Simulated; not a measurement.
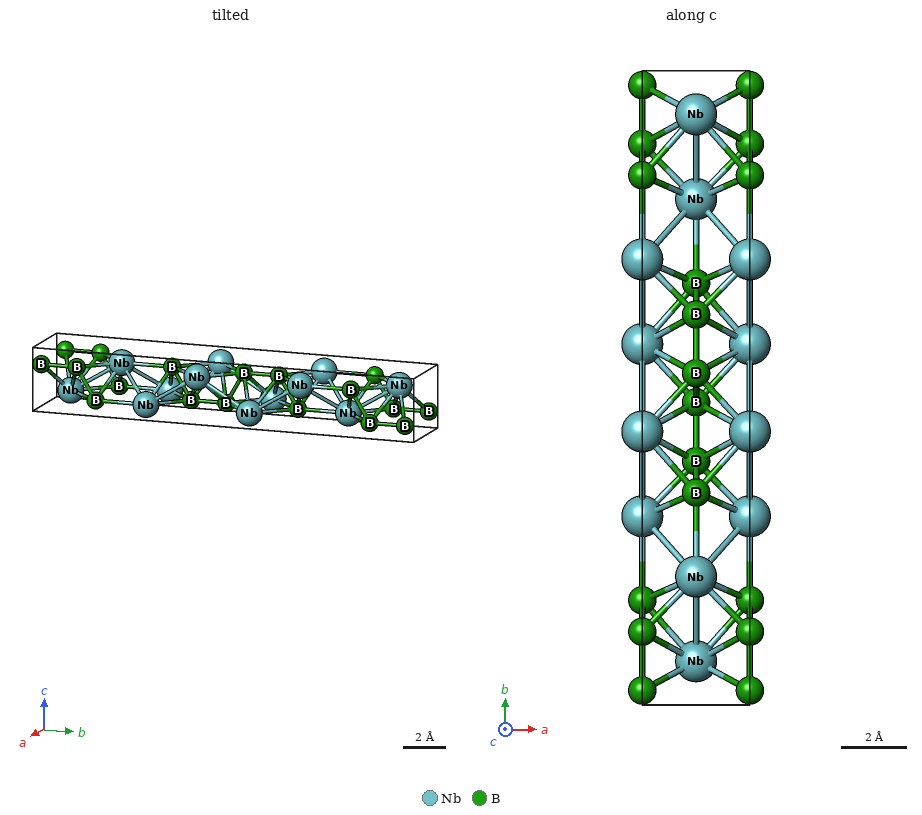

This ball-and-stick model is shown slightly off an axis and along the c axis. The wireframe shows the conventional unit cell. Cell: a = 3.31 Å, b = 19.53 Å, c = 3.13 Å, α = 90.00°, β = 90.00°, γ = 90.00°.

The structure comes from a structure listed in the Materials Project. Earlier steps of the study, as a rule a relaxation of our own, may have changed the cell and positions, so they can lie some per cent off the listed ones. It went into a calculation with the program.

Summary of the structure:

Answer. Its composition is Nb2B3. Space group Cmcm (No. 63), lattice base-centred orthorhombic. One cell contains 8 Nb, 12 B, 20 atoms in all. Numbers of contacts at bonding distance: Nb 15 to 18 (mean 16.5) and B 9. Not all metal-metal contacts are counted.

Method used: DFT PBE, scalar-relativistic, plane waves, PAW. It ran with E_cut = 420 eV, k-points about 0.17 Å⁻¹ apart, Gaussian smearing of 0.1 eV, no spin polarisation.

What is the band gap, if any?

Answer. A metal: bands cross the Fermi level.

What net charge does each kind of atom have (Bader)?

Answer. Nb +1.00 to +1.35 e; B -0.92 to -0.70 e.

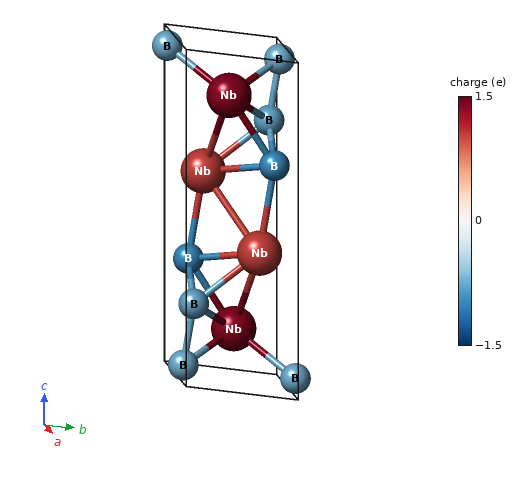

The atoms coloured by those charges. The run's cell of 10 atoms is drawn in a reduced setting, so axes and origin can differ from the first picture.

Do the forces and the stress vanish for this geometry?

Answer. Yes. All forces vanish to within 0.01 eV/Å. The pressure is 0.0 GPa, close to zero.

The PBE single point behind this (10 atoms in its input) took 6.2 min (wall time) on one thread of Arm Neoverse V2, with a peak memory of 2 GiB. Command: `dft run input.yaml --threads 1 --pin off --max-ram 2560MiB --backend cpu --events-out ev --progress --plain --runs-dir out`. The host was shared, so the time is rough. The program was a development build.
